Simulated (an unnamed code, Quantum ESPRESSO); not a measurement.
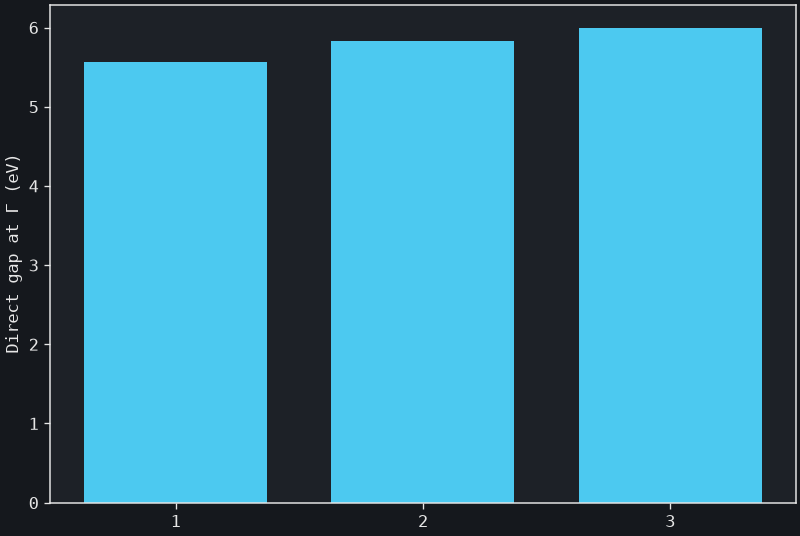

Direct gap at Γ, by several methods on one cell of cubic perovskite-type CsPbCl$_{3}$, space group Pm-3m, 5 atoms in the cell; cubic a = 5.529 Å. All runs are without spin-orbit coupling and carry no moments. The smallest gap is indirect or lies off these points.

Which column is which method? They are LDA, PBE and PBEsol.

1 is LDA; 2 is PBEsol; 3 is PBE.

| method | program | Γ (eV) |
| --- | --- | --- |
| LDA | Quantum ESPRESSO | 5.56 |
| PBEsol | unnamed-code LAPW | 5.83 |
| PBE | unnamed-code LAPW | 5.99 |

Settings. LDA: GBRV 1.5 LDA, 5×5×5 k mesh, 612 eV cutoff, Fermi-Dirac smearing of 0.05 eV (Quantum ESPRESSO). PBEsol: all-electron LAPW, 5×5×5 k mesh, Fermi-Dirac smearing of 0.05 eV (unnamed code). PBE: all-electron LAPW, 5×5×5 k mesh, Fermi-Dirac smearing of 0.05 eV (unnamed code).

These are three of the 4 methods that were run on this cell. The runs come from different programs, which adds differences of its own. Spin-orbit coupling is left out, which matters for Pb. CsPbCl3 is cubic only at high temperature; at room temperature it is distorted. Over all k points computed the smallest gap is 2.72 eV in LDA, 2.75 eV in PBEsol and 2.85 eV in PBE, and a mesh with an odd division can miss a smaller one.

Wall time of the runs with 5 atoms in the input: PBE single point in the unnamed code, 6.6 s on 4 threads of Arm Neoverse V1; PBEsol single point in the unnamed code, 11 s on 4 threads of Arm Neoverse N1. The hosts were shared, and the unnamed code was a development build. Quantum ESPRESSO was version 7.5.
